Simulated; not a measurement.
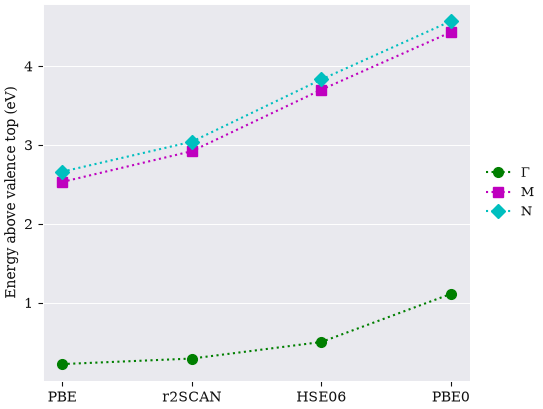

Lowest conduction level at each named k point, counted from the valence-band top at Γ, by several methods on one cell of BaPbO₃, space group Imma, 10 atoms in the primitive cell, relaxed with r2SCAN; a = 6.06 Å, b = 6.06 Å, c = 6.05 Å, α = 119.93°, β = 119.93°, γ = 89.56°. All runs are without spin-orbit coupling and carry no moments. In reduced coordinates of the cell that was run, M is (0, −0.5, 0) and N is (−0.5, −1, 0.5). The cell is at 4 GPa in PBE.

> Does PBE0 shift these levels rigidly from PBE?

The shifts are +0.89 eV at Γ, +1.90 eV at M and +1.91 eV at N, and at points that aren't plotted +1.92 eV (I) and +1.92 eV (X): over the named points that both runs hold, a spread of 1.04 eV on a mean of 1.71 eV, so one shift doesn't describe them.

> How do the methods rank at Γ?

From low to high: PBE 0.22, r2SCAN 0.29, HSE06 0.50, PBE0 1.11 eV.

> Do the methods agree on which of these conduction levels is lowest?

Yes: all put it at Γ.

| method | program | Γ (eV) | M (eV) | N (eV) |
| --- | --- | --- | --- | --- |
| PBE | unnamed code | 0.22 | 2.53 | 2.66 |
| r2SCAN | unnamed code | 0.29 | 2.92 | 3.04 |
| HSE06 | unnamed code | 0.50 | 3.70 | 3.83 |
| PBE0 | unnamed code | 1.11 | 4.43 | 4.57 |

Settings. PBE: built-in PAW set, 6×6×6 k mesh, 420 eV cutoff, Fermi-Dirac smearing of 0.02 eV. r2SCAN: built-in PAW set, 6×6×6 k mesh, 500 eV cutoff, fixed occupations. HSE06: built-in PAW set, 4×4×4 k mesh, 420 eV cutoff, fixed occupations. PBE0: built-in PAW set, 4×4×4 k mesh, 420 eV cutoff, fixed occupations.

The cell comes from a database of computed structures, and whether it is the stable form of this composition wasn't checked. Spin-orbit coupling is left out, which matters for Pb. r2SCAN, HSE06 and PBE0: the PAW data sets were made with another functional. HSE06 and PBE0: the k mesh is thin for exact exchange. In reduced coordinates of the cell that was run, I is (1, 0, −0.5) and X is (0.5, −0.5, 0).

Wall times with 10 atoms in the input: PBE band structure, 37 s; r2SCAN single point, 54 s; PBE0 single point, 12 min; HSE06 single point, 13 min. They ran on 4 threads of Intel Xeon at 2.5 GHz (Skylake/Cascade Lake). Launch command: `dft run input.yaml --threads 4 --pin off --max-ram 6451MiB --backend cpu --events-out ev --progress --plain --runs-dir out`. The times give a sense of scale, and aren't a controlled comparison. The hosts were shared, and the program was a development build.
